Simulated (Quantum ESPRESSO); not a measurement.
**Energy of CrAgS$_{2}$ along an even scaling of the cell**

System: CrAgS$_{2}$ (R3m, 4 atoms in the cell).
Method: Kohn-Sham DFT of a periodic cell, PBEsol, GBRV 1.5 PBEsol, spin-polarised (Quantum ESPRESSO 7.5).

The 7 runs differ only in the geometry, by an even scaling of the cell at fixed fractional positions. The structure derives from an entry of the Crystallography Open Database.

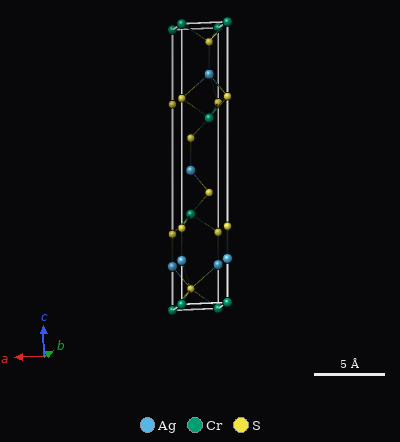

Figure 1. The structure of run 4 (ball-and-stick view of the cell 3 times as large as that of the calculation, set on its symmetry axes, seen at an oblique angle). An atom can appear more than once, as a periodic image.

## Input of run 4
```
&CONTROL
  calculation = 'scf'
  prefix = 'pwscf'
  outdir = './tmp'
  pseudo_dir = './pseudo'
  tstress = .true.
  disk_io = 'nowf'
/
&SYSTEM
  ibrav = 0
  nat = 4
  ntyp = 3
  ecutwfc = 56
  ecutrho = 448
  nbnd = 34
  occupations = 'smearing'
  smearing = 'fd'
  degauss = 0.00367493
  nspin = 2
  starting_magnetization(1) = 0
  starting_magnetization(2) = 0.2143
  starting_magnetization(3) = 0
/
&ELECTRONS
  conv_thr = 8d-10
  electron_maxstep = 120
  mixing_beta = 0.3
/
ATOMIC_SPECIES
Ag   107.8682 ag_pbesol_v1.4.uspp.F.UPF
Cr    51.9961 cr_pbesol_v1.5.uspp.F.UPF
S     32.0600 s_pbesol_v1.4.uspp.F.UPF
CELL_PARAMETERS angstrom
   1.7487000000    1.0096124157    6.8270000000
  -1.7487000000    1.0096124157    6.8270000000
   0.0000000000   -2.0192248315    6.8270000000
ATOMIC_POSITIONS crystal
Ag     0.8440000000    0.8440000000    0.8440000000
Cr     0.0000000000    0.0000000000    0.0000000000
S      0.2659000000    0.2659000000    0.2659000000
S      0.7287000000    0.7287000000    0.7287000000
K_POINTS automatic
6 6 6 0 0 0
```

Command:
```bash
OMP_NUM_THREADS=1 mpirun -n 2 pw.x -nk 2 -in pw.in > pw.out
```

Run 2 differs from it as follows:
```diff
-   1.7487000000    1.0096124157    6.8270000000
-  -1.7487000000    1.0096124157    6.8270000000
-   0.0000000000   -2.0192248315    6.8270000000
+   1.7250660218    0.9959673320    6.7347319326
+  -1.7250660218    0.9959673320    6.7347319326
+   0.0000000000   -1.9919346641    6.7347319326
```

## Results, with one run withheld

| run | volume per atom (Å³) | free energy per atom, from the lowest run given (meV) | pressure (GPa) | gap on the mesh (eV) |
| --- | --- | --- | --- | --- |
| 1 | 16.995 | 0.73 | 2.18 | 0.36 |
| 2 | 17.357 | ? | ? | ? |
| 3 | 17.718 | 0.00 | −2.02 | 0.54 |
| 4 | 18.080 | 6.23 | −3.77 | 0.62 |
| 5 | 18.441 | 16.20 | −5.34 | 0.69 |
| 6 | 18.803 | 29.52 | −6.72 | 0.67 |
| 7 | 19.164 | 45.76 | −7.95 | 0.65 |

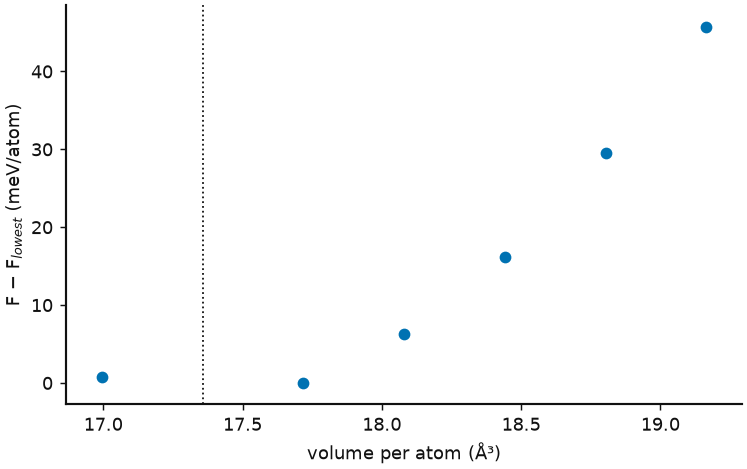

Figure 2. Free energy per atom of the runs given; the dotted line marks run 2.

Fit the runs given and predict run 2.

A cubic polynomial in V^(−2/3) (the Birch–Murnaghan form), fitted to the 6 runs given, misses them by under 0.01 meV per atom. With x = V^(−2/3) − 0.14465 Å⁻², it reads F = 8.5627 − 4779.9 x + 5.3421e+05 x² + 1.2783e+06 x³ (meV per atom). At run 2 it gives −2.01 meV per atom, and the run itself gives −2.01. The slope of the fit gives a pressure −dF/dV of 0.12 GPa there, and the run prints −0.03 GPa. The two needn't agree exactly: the fit is approximate, and the printed stress carries an error of its own. The fit has its minimum at 17.377 Å³ per atom, where V d²F/dV² gives 100 GPa. Cell shape and fractional positions are held, so this is the stiffness under even scaling; the relaxed bulk modulus wasn't computed. The gap on the mesh lies between 0.36 eV (run 1) and 0.69 eV (run 5); run 2 has 0.45 eV. These are gaps of this functional on this mesh, which can miss the band edges; they aren't the measured gap.

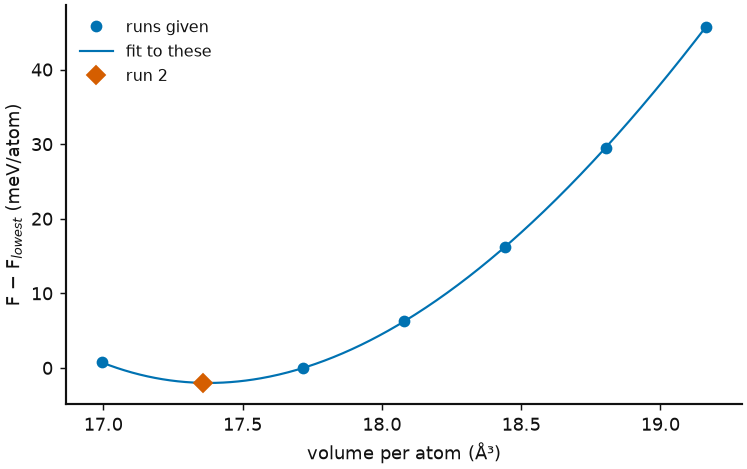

Figure 3. The fit and the withheld run.

## Some lines of the output (run 2)
```
[...]
     total energy              =    -519.10232305 Ry
     total energy              =    -519.10242581 Ry
     total energy              =    -519.10268622 Ry
     total energy              =    -519.10270199 Ry
     total energy              =    -519.10271877 Ry
     total energy              =    -519.10271935 Ry
     total energy              =    -519.10271950 Ry
     total energy              =    -519.10271954 Ry
     total energy              =    -519.10271956 Ry
     the Fermi energy is    11.1689 ev
!    total energy              =    -519.10271957 Ry
     The total energy is F=E-TS. E is the sum of the following terms:
     Computing stress (Cartesian axis) and pressure
          total   stress  (Ry/bohr**3)                   (kbar)     P=       -0.34
```

Notes on the run: negative rho. Semilocal DFT without U tends to delocalise the d electrons of such compounds and to underestimate the gap.

Timing: 7 timed runs behind this (PBEsol single point; inputs of 4 atoms) took 2.5 to 3 min of wall time each (median 2.7 min), on 2 MPI ranks of AMD EPYC 9R45 (Zen 5). The hosts were shared, so the times are rough.
